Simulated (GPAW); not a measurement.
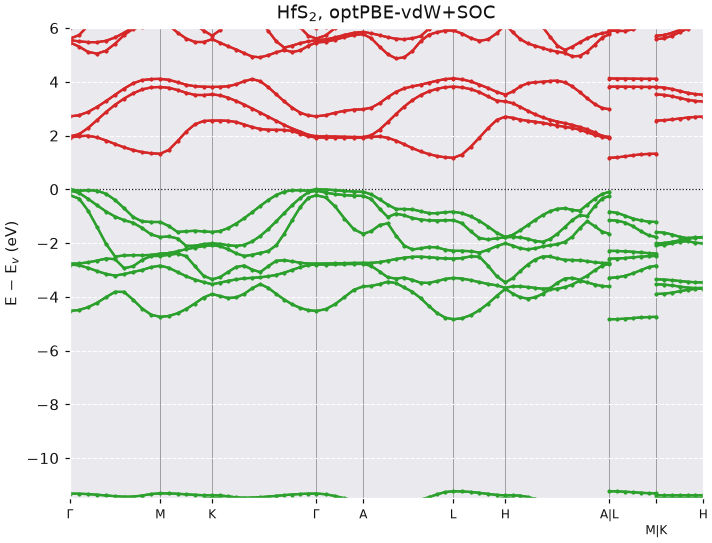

Band structure. Energies are counted from the top of the valence band.

What lattice type does the k path imply?

Answer. A hexagonal (primitive) lattice: the path Γ–M–K–Γ–A–L–H–A|L–M|K–H runs through the special points of its Brillouin zone.

Structure: CdI2-type HfS₂, space group P-3m1 (No. 164), 3 atoms in the cell; a = 3.640 Å, c = 6.056 Å (hexagonal axes).

Method: optPBE-vdW, GPAW PAW data sets (gpaw-data 1.2.1), spin-orbit coupling, no magnetisation, 6×6×3 k mesh, 600 eV cutoff (GPAW).

What does the band structure say about the gap?

Answer. The bands leave a gap. The gap along this path is 1.17 eV and indirect, from the valence-band top at Γ to the conduction-band bottom at L; the smallest direct gap is 1.92 eV, at Γ. At A the top valence band lies only 0.09 eV lower.

What are the direct gaps at K, H and M?

Answer. The direct gaps are 4.15 eV at K, 4.48 eV at H and 2.54 eV at M.

How much do the top valence band and the lowest conduction band disperse along the path?

Answer. The top valence band spans 1.8 eV and the lowest conduction band 1.5 eV.

Spin-orbit coupling was added after a scalar SCF, so levels and gaps hold it while energy, forces, pressure and moments don't. This program's spin-orbit splittings come out too wide for heavy elements. The PAW data sets were made with another functional. LDA, GGA and most meta-GGA functionals understate gaps. The cell is a database's computed one.

The optPBE-vdW band structure behind this (3 atoms in its input) needed 38 s of wall time on one thread of AMD EPYC 9R45 (Zen 5). The host was shared with other jobs, which can slow a run.
